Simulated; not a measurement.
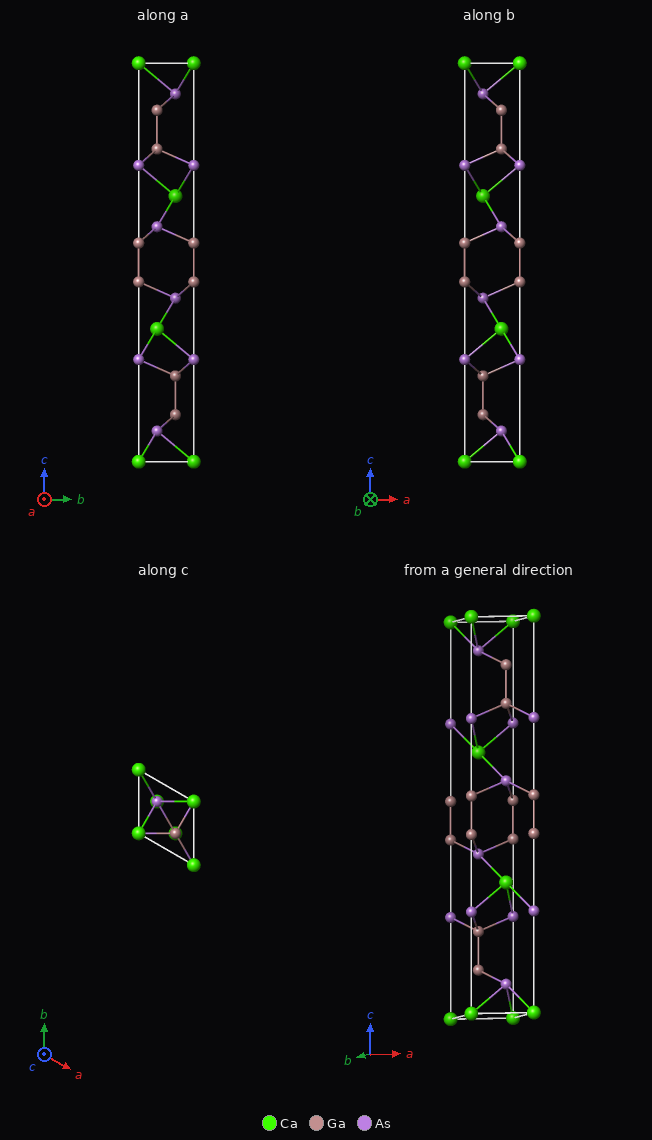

This ball-and-stick model is shown along the a axis, along the b axis, along the c axis and from a general direction. Atoms at the boundary of the conventional unit cell (the box) are drawn once for each face, edge or corner they touch.

**Find the formula by counting the atoms in the cell.**

CaGa2As2. The cell holds 3 Ca, 6 Ga, 6 As, counting shared atoms by their share.

**State the space group and its number.**

R-3m (No. 166), with Ca on 3a, Ga on 6c and As on 6c.

**What is Ga bonded to?**

Each Ga has three As and one Ga in a distorted tetrahedral arrangement.

The structure comes from a structure listed in the Materials Project. Earlier steps of the study may have refined or changed the cell and positions. It was run through an electronic-structure code as a DFT input.

The PBE single point behind this (5 atoms in its input) took 4.5 s on one thread (processor not recorded). The program was a development build.
